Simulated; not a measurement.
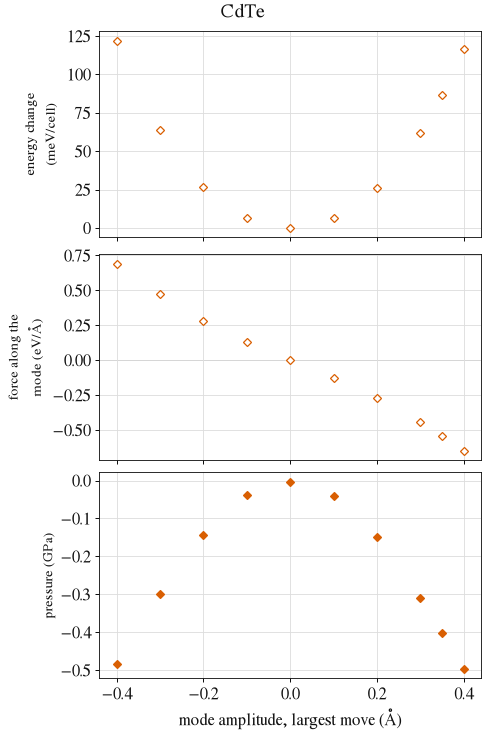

The plot gives the computed energy change, force along the mode and pressure against mode amplitude for CdTe, space group Cmc2_1 (No. 36).

Starting cell:
```xyz
4
Lattice="2.3383 -4.0466 0.0000 2.3383 4.0466 0.0000 0.0000 0.0000 7.6666" Properties=species:S:1:pos:R:3 pbc="T T T"
Cd    2.3383   -2.7008    0.0018
Cd    2.3383    2.7008    3.8351
Te    2.3383    2.6942    6.7065
Te    2.3383   -2.6942    2.8732
```

Displacement pattern for amplitude 1 (x, y, z for each atom, in the order of the cell):
| atom | x | y | z |
| --- | --- | --- | --- |
| Cd1 | −0.71 | −0.71 | 0.00 |
| Cd2 | 0.71 | 0.71 | 0.00 |
| Te3 | −0.62 | −0.62 | 0.00 |
| Te4 | 0.62 | 0.62 | 0.00 |

How it was computed, with an electronic-structure code: a normal mode of the cell frozen into a crystal at growing amplitude, by plane-wave density functional theory with PAW datasets, free energies less that of the undisturbed cell, pressure positive in compression; scalar-relativistic. Level: PBE, no spin polarisation.

```
       setting                   value
   wave cutoff                  420 eV
        k mesh                   8×8×4
   occupations                Gaussian
smearing width                 0.05 eV
       k shift  (0, 0, 0) (mesh steps)
         start                 relaxed
```

Is the starting structure at a minimum along this coordinate?

Yes: the energy rises on both sides of the starting structure, which is therefore a minimum along this path.

How does the force along the mode vary with mode amplitude?

It falls from 0.69 eV/Å at mode amplitude −0.40 Å to −0.65 eV/Å at 0.40 Å, and changes sign near 0.00 Å.

Run times: 10 of the runs behind this (PBE single point; inputs of 4 atoms) took 17 to 34 s of wall time each (median 25 s), on 2 threads of Intel Xeon at 2.7 GHz. Launch command: `dft run input.yaml --threads 2 --pin off --max-ram 5120MiB --backend cpu --events-out ev --progress --plain --runs-dir out`. The hosts were shared with other jobs. The program was a development build.
